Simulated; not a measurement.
Structure data:

```xyz
10
Lattice="4.1890 0.0000 0.0000 0.0000 4.1890 0.0000 0.0000 0.0000 9.8866" Properties=species:S:1:pos:R:3 pbc="T T T"
Ca    2.0945    2.0945    4.9430
Ir    2.0945    2.0945    1.4545
Si    0.0000    0.0000    4.0431
Si    2.0945    0.0000    2.5610
Si    0.0000    2.0945    2.5610
Ca    0.0000    0.0000    9.8863
Ir    0.0000    0.0000    6.3978
Si    2.0945    2.0945    8.9864
Si    0.0000    2.0945    7.5043
Si    2.0945    0.0000    7.5043
```

### Summarise the structure in words.

Its composition is CaSi$_{3}$Ir. The atoms follow space group I4mm (No. 107); the Bravais lattice is body-centred tetragonal. Content of the cell: 2 Ca, 6 Si, 2 Ir (Z = 2).

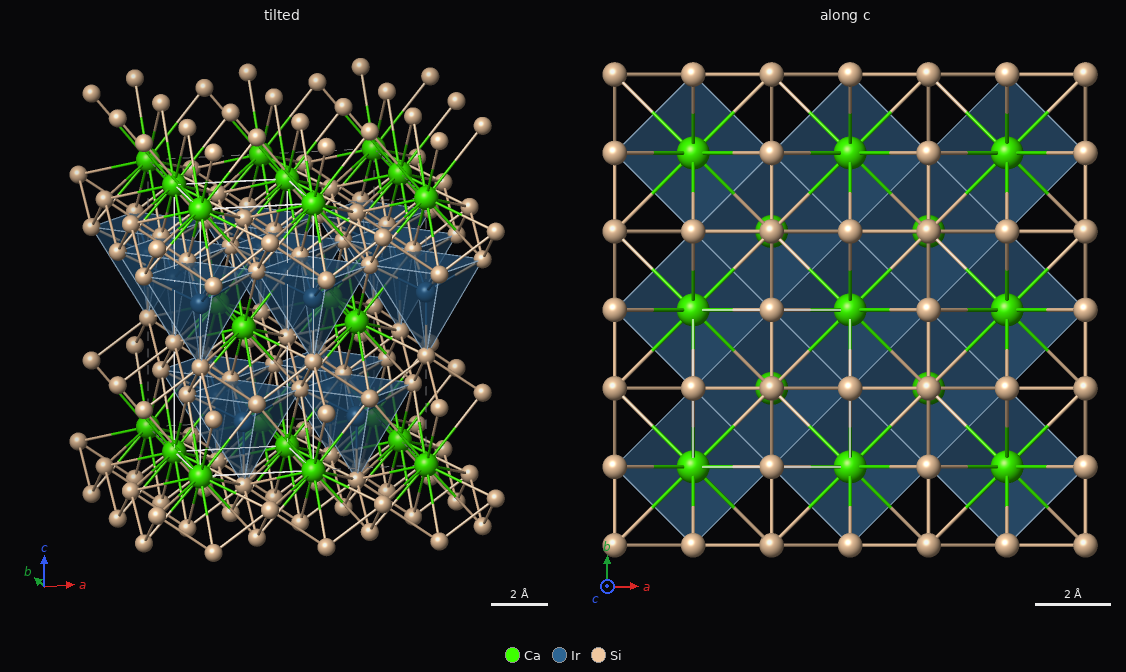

The image is a polyhedral drawing of a crystal, viewed slightly off an axis and along the c axis. A 2×2×1 array of cells is drawn; the conventional unit cell has the solid edges. Some neighbours outside the box are added. Colours: calcium green, silicon light orange, iridium blue.

Starting structure: a structure listed in the Materials Project. Earlier steps of the study may have refined or changed the cell and positions. It was run through an electronic-structure code as a DFT input.

The PBEsol single point with spin-orbit coupling behind this (5 atoms in its input) took 40 s of wall time on 8 threads of Arm Neoverse V2, with a peak memory of 1.4 GiB. The command was `dft run input.yaml --threads 8 --pin off --max-ram 15360MiB --backend cpu --events-out ev --progress --plain --runs-dir out`. The host was shared, and the program was a development build.
